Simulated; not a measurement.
**A point defect in TiO2: densities and their changes**

Supercell: a = 7.53 Å, b = 7.84 Å, c = 10.44 Å, α = 83.36°, β = 79.60°, γ = 76.10°.

These are results of DFT PBE, scalar-relativistic, plane waves, PAW, not measurements.

Core electrons are frozen (PAW), so the maps are meaningful between the atoms, not at the nuclei.

## 1. The defect

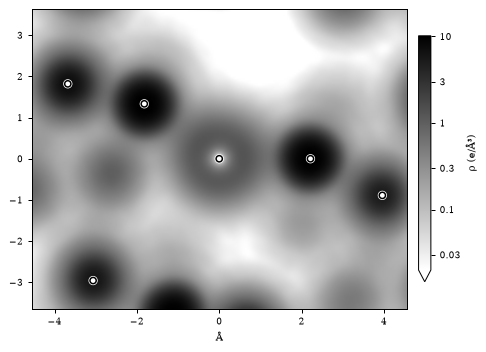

A point defect in TiO2, in a 48-site supercell (relaxed): valence pseudo-density, on a plane through the defect site (centre) and two of its neighbours; periodic copies of the defect may show near the edges. Circles mark nuclei.

Host space group C2/m; k mesh 2×2×1, Gaussian smearing of 0.05 eV; spin-polarised. The host cell comes from a database of computed structures, not from a measurement. Periodic copies of the defect are only 7.5 Å apart, so its states may overlap. The defect started at one place with small seeded moments; other sites and spin states weren't tried.

Which defect is it: S on an oxygen site, a titanium vacancy or an oxygen vacancy?

S on an oxygen site: the site holds an atom whose density differs from that of its host twins. Counted by group, the number of valence electrons is unchanged (the map also holds the semicore shells that the PAW files keep).

## 2. States near the Fermi level

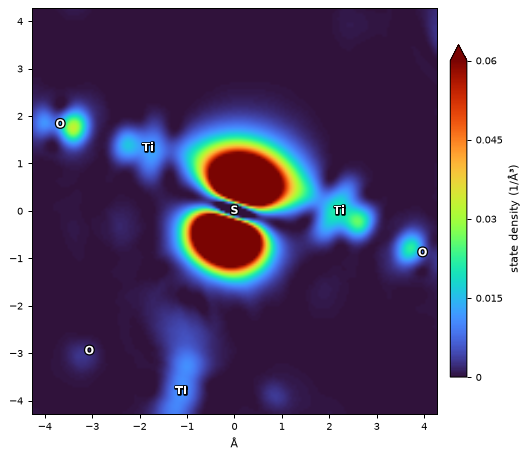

S on an oxygen site in TiO2 (48-site supercell, relaxed). Density of the Kohn–Sham states between −1.05 and −0.94 eV from the Fermi level (set midway between the highest filled and lowest empty level), scaled to one electron: a map on a plane through the defect site (centre) and two of its neighbours; periodic copies of the defect may show near the edges.

Is this a localised defect state, and where does it sit?

The summed density of these states is localised: about 80 % of it stands above the even share that like atoms far from the site hold, and about 60 % lies on the four atoms within 2.5 Å of the site, out of 48. The largest shares are on the S atom at the site (55 %) and one O atom 2.9 Å from the site (10 %).
- Shares are sums over atomic cells sized by the Bader volumes.
- Projected on a minimal set of atomic orbitals, a measure other than the cells, its character is S 3p (55 %), O 2p (35 %) and Ti 3d (10 %).
- The window holds 2 spin-orbitals, filled.
- The perfect supercell's gap on this k mesh is 2.8 eV (semilocal functionals narrow gaps, and a coarse mesh can miss the band edges).

## 3. Another window

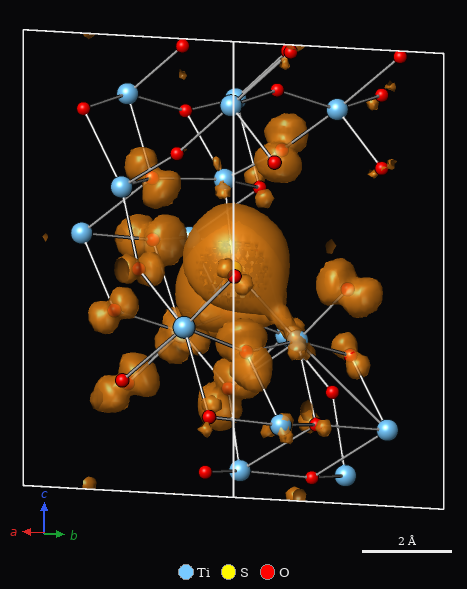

S on an oxygen site in TiO2 (48-site supercell, relaxed). Density of the Kohn–Sham states between −1.36 and −1.23 eV from the Fermi level (set midway between the highest filled and lowest empty level), scaled to one electron: orange surface at 0.008 1/Å³, in the supercell (defect at the centre) seen along [110].

Describe this state.

The summed density of these states is localised: about 75 % of it stands above the even share that like atoms far from the site hold, and about 55 % lies on the four atoms within 2.5 Å of the site, out of 48. The largest shares are on the S atom at the site (50 %).
- Shares are sums over atomic cells sized by the Bader volumes.
- Projected on a minimal set of atomic orbitals, a measure other than the cells, its character is S 3p (50 %), O 2p (35 %) and Ti 3d (10 %).
- The window holds 2 spin-orbitals, filled.
- The perfect supercell's gap on this k mesh is 2.8 eV (semilocal functionals narrow gaps, and a coarse mesh can miss the band edges).

## 4. Changing the charge

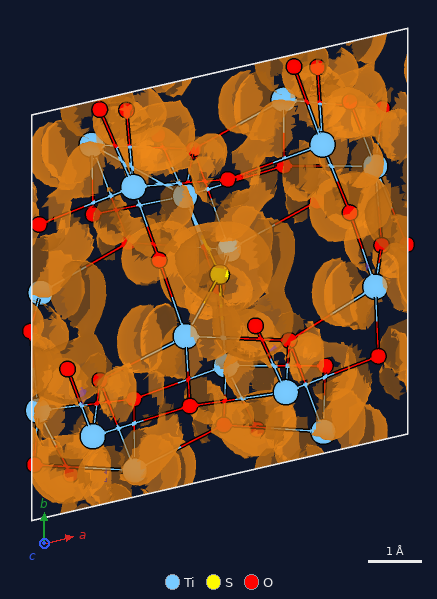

S on an oxygen site in TiO2 (48-site supercell, charge −1 at the neutral defect's positions). Change of density from the neutral defect, for each electron added, positive where density is gained: orange surfaces at +0.003 and purple ones at −0.003 1/Å³, in the supercell (defect at the centre) seen along the c axis (the regions close to the nuclei are left out). Cores are masked to 1.0 Å (Ti), 0.7 Å (S) and 0.6 Å (O).

Host space group C2/m; k mesh 2×2×1, Gaussian smearing of 0.05 eV; spin-polarised; the charge is compensated by a uniform background, with no correction for the cell's size. The S atom has relaxed 0.6 Å away from where it was put; distances are from its end position. The host cell comes from a database of computed structures, not from a measurement. Periodic copies of the defect are only 7.5 Å apart, so its states may overlap. The defect started at one place with small seeded moments; other sites and spin states weren't tried.

Does the defect hold the charge?

The map is the change of the whole density, so it holds the host's screening as well as the carrier: under 10 % of it stands above the even share that like atoms far from the site hold, and about 10 % lies on the four atoms within 2.5 Å of the site, out of 48. Shares are sums over atomic cells sized by the Bader volumes. The moment goes from 0.0 to 0.1 μB; a value that isn't whole means levels partly filled under the smearing. The charged cell has no gap at its Fermi level and the moment changes by less than the charge: the charge is exchanged largely with partly filled bands or levels, so in this small cell it isn't a clean charge state of the defect, whatever the isolated defect does.

Run times: 5 timed runs behind this (inputs of 48 atoms) took 15 s to 7.1 min of wall time each (median 3.8 min), on 4 threads of Arm Neoverse V1. Launch command: `dft run input.yaml --threads 4 --pin off --max-ram 10240MiB --backend cpu --events-out ev --progress --plain --runs-dir out`. The machines were shared, so the times are rough. The program was a development build.
